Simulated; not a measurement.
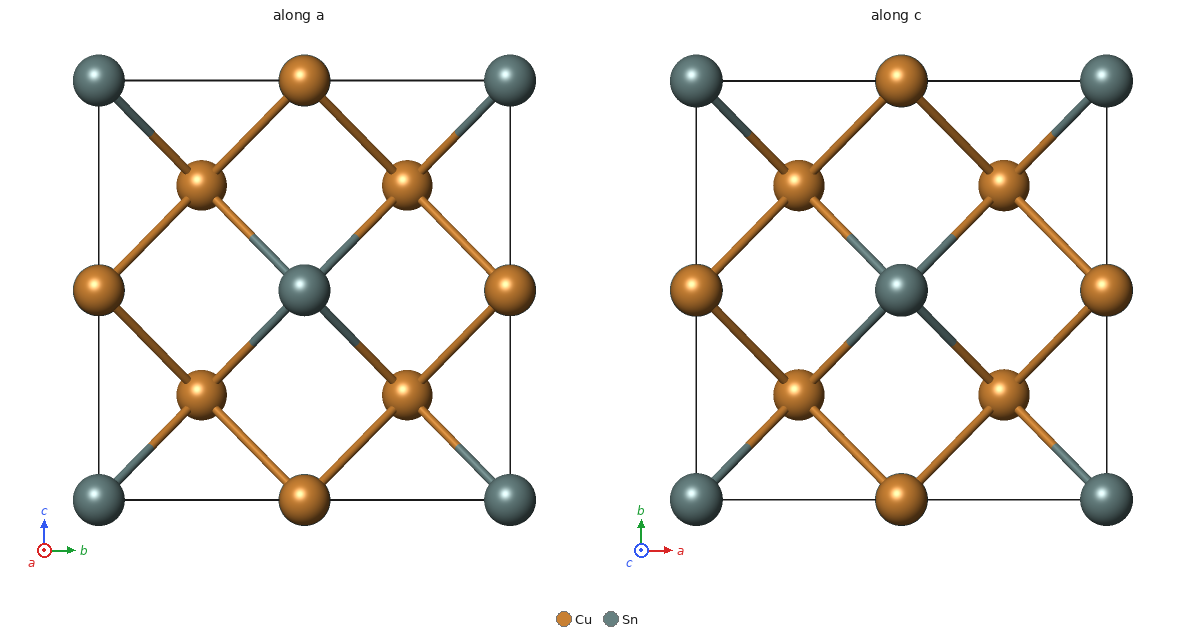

Structure drawing (ball-and-stick), viewed along the a axis and along the c axis. The conventional unit cell is drawn as a box.

Cu3Sn, space group Fmmm (No. 69), a = 5.93 Å, b = 6.05 Å, c = 6.17 Å, α = 90.00°, β = 90.00°, γ = 90.00°.

Run with DFT PBEsol, scalar-relativistic, plane waves, PAW and these settings: plane-wave cutoff 420 eV, k-points about 0.13 Å⁻¹ apart, Gaussian smearing of 0.15 eV, no spin polarisation.

Question: What is the band gap, if any?

Answer: No gap: in this calculation bands cross the Fermi level.

Question: What is the pressure at this volume?

Answer: The computed pressure is 0.2 GPa (compressed: it would expand).

Provenance: a structure listed in the Materials Project. The cell was then strained or its atoms displaced on purpose. It was run through an electronic-structure code as a DFT input.

The PBEsol single point behind this (4 atoms in its input) took 24 s of wall time on one thread of Intel Xeon 6975P-C (Granite Rapids), with a peak memory of 0.93 GiB. The host was shared with other jobs. The program was a development build.
